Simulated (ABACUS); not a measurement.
**Energy of MgSe along an even scaling of the cell**

System: MgSe (Fm-3m, 2 atoms in the cell).
Method: Kohn-Sham DFT of a periodic cell, PBE, PseudoDojo NC SR 0.4.1 PBE standard, no spin polarisation (ABACUS 3.10.1).

The 7 runs differ only in the geometry, by an even scaling of the cell at fixed fractional positions. The structure derives from an entry of the Crystallography Open Database.

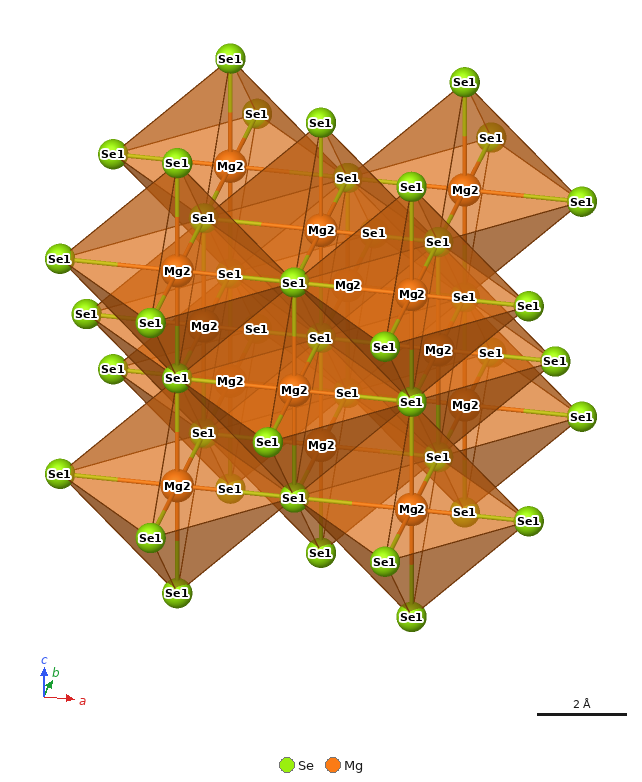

Figure 1. The structure of run 4 (polyhedral view of the cell 4 times as large as that of the calculation, set on its symmetry axes, seen at an oblique angle; polyhedra are completed across the faces of the cell; atoms are numbered from 1 in the order of the input).

### Input file of run 4
```
INPUT_PARAMETERS
suffix              MgSe
calculation         scf
basis_type          lcao
pseudo_dir          ./
orbital_dir         ./
symmetry            1
dft_functional      pbe
ecutwfc             100
pseudo_rcut         10
nspin               1
nbands              17
ks_solver           genelpa
smearing_method     fd
smearing_sigma      0.00367493
scf_thr             1e-07
scf_nmax            100
mixing_type         broyden
mixing_beta         0.7
cal_force           1
cal_stress          1
out_mul             1
out_chg             1
out_pot             2
out_elf             1
```

### File STRU of run 4
```
ATOMIC_SPECIES
Se 78.9710 Se.upf
Mg 24.3050 Mg.upf

NUMERICAL_ORBITAL
Se_confined-atom_7au_2s2p2d.orb
Mg_confined-atom_8au_3s2p1d.orb

LATTICE_CONSTANT
1.8897261246

LATTICE_VECTORS
0.0000000000 2.7255000000 2.7255000000
2.7255000000 0.0000000000 2.7255000000
2.7255000000 2.7255000000 0.0000000000

ATOMIC_POSITIONS
Direct

Se
0.0
1
0.5000000000 0.5000000000 0.5000000000 1 1 1

Mg
0.0
1
0.0000000000 0.0000000000 0.0000000000 1 1 1
```

### File KPT of run 4
```
K_POINTS
0
Gamma
8 8 8 0 0 0
```

Command:
```bash
OMP_NUM_THREADS=1 mpirun -np 4 abacus > log
```

Run 6 differs from it as follows:
```diff
-out_chg             1
-out_pot             2
-out_elf             1
-0.0000000000 2.7255000000 2.7255000000
-2.7255000000 0.0000000000 2.7255000000
-2.7255000000 2.7255000000 0.0000000000
+0.0000000000 2.7613659551 2.7613659551
+2.7613659551 0.0000000000 2.7613659551
+2.7613659551 2.7613659551 0.0000000000
```

### Results, with one run withheld

```csv
run,volume per atom (Å³),"free energy per atom, from the lowest run given (meV)",pressure (GPa),gap on the mesh (eV)
1,19.031,48.41,8.05,1.82
2,19.436,30.54,6.19,1.79
3,19.841,17.05,4.50,1.76
4,20.246,7.68,2.98,1.73
5,20.651,1.86,1.60,1.69
6,21.056,?,?,?
7,21.461,0.00,−0.79,1.63
```

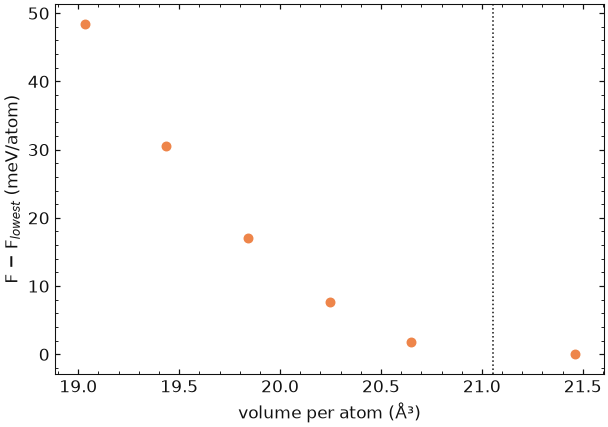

Figure 2. Free energy per atom of the runs given; the dotted line marks run 6.

Estimate the energy of run 6 from the others.

A cubic polynomial in V^(−2/3) (the Birch–Murnaghan form), fitted to the 6 runs given, misses them by at most 0.03 meV per atom. With x = V^(−2/3) − 0.13534 Å⁻², it reads F = 10.951 + 4962 x + 5.273e+05 x² − 1.4538e+05 x³ (meV per atom). At run 6 it gives −0.57 meV per atom, and the run itself gives −0.52. The slope of the fit gives a pressure −dF/dV of 0.35 GPa there, and the run prints 0.34 GPa. The fit has its minimum at 21.177 Å³ per atom, where V d²F/dV² gives 60.8 GPa: the bulk modulus at this level, since symmetry fixes the shape and the positions. The gap on the mesh goes, without turning, from 1.82 eV in run 1 to 1.63 eV in run 7; run 6 has 1.66 eV. These are gaps of this functional on this mesh, which can miss the band edges; they aren't the measured gap.

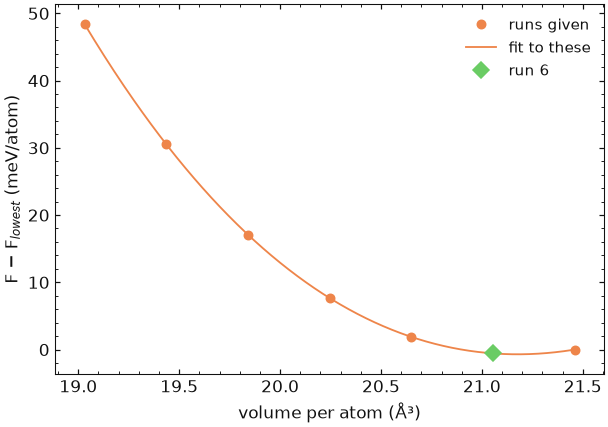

Figure 3. The fit and the withheld run.

### Some lines of the output (run 6)
```
[...]
                             Volume (A^3) = 42.1116
 E_Fermi        0.6030560883         8.2049990145
 E_Fermi        0.6282327871         8.5475455746
 E_Fermi        0.6248550522         8.5015891334
 E_Fermi        0.6251600439         8.5057387585
 E_Fermi        0.6248903907         8.5020699384
 E_Fermi        0.6248618825         8.5016820655
 E_Fermi        0.6248626120         8.5016919898
 E_KS(sigma->0) -361.4315856161      -4917.5290015539
 E_Fermi        0.6248619244         8.5016826357
 final etot is -4917.5290016 eV
 EFERMI = 8.5016826357 eV
 TOTAL-PRESSURE: 3.449021 KBAR
 !FINAL_ETOT_IS -4917.5290015549708187 eV
```

Notes: Points of doubt noted for this run: home made orbitals.

Wall time of the runs with 2 atoms in the input: PBE equation of state (6 runs), 3.3 to 3.6 s each; PBE single point, 4.1 s. They ran on 4 MPI ranks of AMD EPYC 7B13 (Zen 3). Each time covers all that its run computed. The hosts were shared with other jobs.
